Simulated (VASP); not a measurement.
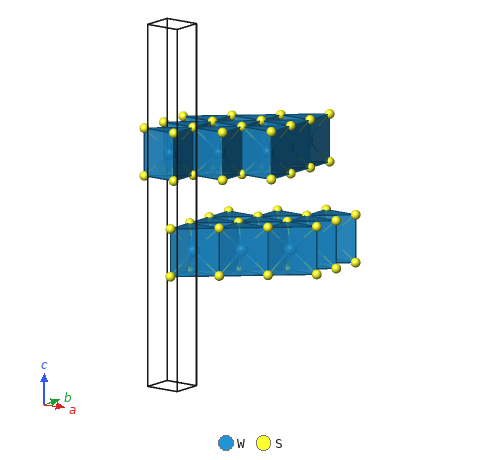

Polyhedra are drawn about W (bonds: S–W below 2.7 Å); other atoms are plain spheres.

WS₂ (space group P-3m1, No. 164): a cell listed in the Materials Project, as set up for an electronic-structure calculation.

What figure surrounds each W atom, and what does it share with the other drawn polyhedra?

Answer. W: WS6 trigonal prism, sharing edges with six neighbours.

How do these polyhedra hang together as a whole?

Answer. They form layers of edge-sharing trigonal prisms parallel to (001).

How far apart are the centres of linked polyhedra?

Answer. Centre to centre across a shared edge: 3.18 Å.

Run time: the PBE single point behind this (6 atoms in its input) needed 3.3 min of wall time on one MPI rank of AMD EPYC 9R45 (Zen 5). Command: `mpirun -np 1 vasp_std > vasp.out`. The host was shared with other jobs, which can slow a run.
